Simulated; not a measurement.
Fe

The calculation's input:

```
crystal:
  lattice:
    - [0.0, 1.9417396906, 1.9651051623]
    - [1.4984397099, 0.0, 1.9651051623]
    - [1.4984397099, 1.9417396906, 0.0]
  atoms:
    - { symbol: Fe, position: [0.0, 0.0, 0.0], spin: 3.0 }
hamiltonian:
  xc: revpbe
  pseudopotentials: { kind: paw }
magnetization:
  spin_polarized: true
kpoints:
  mp_grid: { grid: [13, 13, 13] }
  band_path:
    path:
      - [[0.0, 0.0, 0.0], [0.5, 0.0, 0.5], [0.5, 0.246480624, 0.746480624], [0.0742892414, 0.5, 0.5742892414], [0.0, 0.5, 0.5], [0.0, 0.0, 0.0], [0.5, 0.5, 0.0], [0.9257107586, 0.5, 0.4257107586], [0.923912117, 0.423912117, 0.5], [0.5, 0.246480624, 0.746480624]]
      - [[0.5, 0.753519376, 0.253519376], [0.5, 0.5, 0.0]]
      - [[0.0, 0.5, 0.5], [0.076087883, 0.576087883, 0.5]]
      - [[0.923912117, 0.423912117, 0.5], [0.5, 0.0, 0.5]]
      - [[0.5, 0.5, 0.5], [0.0, 0.0, 0.0]]
    npoints: 14
scf:
  occupations: { method: fermi_dirac, width: 0.05 }
  n_extra_bands: 6
output:
  forces: true
  stress: true
  eigenvalues: true
  fatbands: false
  write_density: true
  write_potential: true
  elf: true
  volumetric_format: npy
```

Run with:

```sh
dft run input.yaml --threads 2 --pin off --max-ram 5632MiB --backend cpu --events-out ev --progress --plain --runs-dir out
```

Below, planes, directions and counts refer to the conventional cell (a = 3.00 Å, b = 3.88 Å, c = 3.93 Å, α = 90.00°, β = 90.00°, γ = 90.00°).

Space group Fmmm; a cell that goes back to a database of computed crystals (as listed there, or changed since), not necessarily the ambient phase; computed pressure about 3 GPa in this cell; spin-polarised.

These are results of an electronic-structure code, Kohn-Sham DFT of a periodic cell, revPBE, built-in PAW, not measurements.

Core electrons are frozen (PAW), and the valence fields are smoothed inside the atomic spheres.

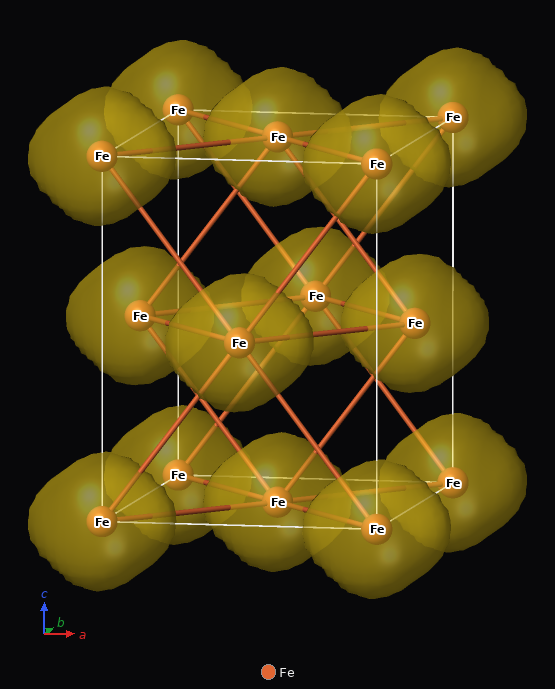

Figure 1. Isosurfaces of the magnetisation density (up minus down) at +0.3 (yellow) and −0.3 e/Å³ (cyan), seen slightly off an axis. Sticks mark near contacts.

> Where is the spin, and how is it ordered?

The largest spin moments sit on Fe: +2.2 μB (×4) in one cell of 4 atoms: parallel main moments, as the calculation's own cell holds one site of this kind. The cell of the calculation (1 atoms) carries 2.2 μB of net spin moment. Only one sign reaches the isovalue.

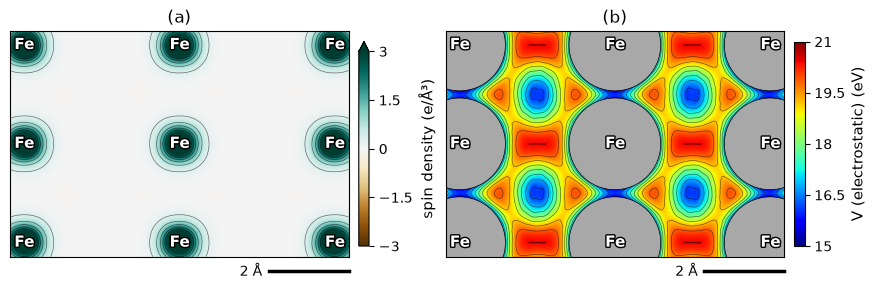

Figure 2. (a) spin density; (b) electrostatic potential energy of an electron on the (101) plane of the conventional cell. Grey discs cover the atomic cores in the potential map.

> Describe what can be read from this map.

- Atoms in the plane: Fe.
- Outside the cores the potential energy rises away from the atoms and is highest about 1.5 Å from the nearest atoms; its zero is arbitrary.

> Metal or insulator at this level of theory?

It is metallic or semimetallic at this level of theory: no gap opens.

Time and hardware: the revPBE band structure behind this needed 8.8 s (wall time) on 2 threads of Arm Neoverse V1, with a peak memory of 0.37 GiB. The host was shared, so the time is rough. The program was a development build.
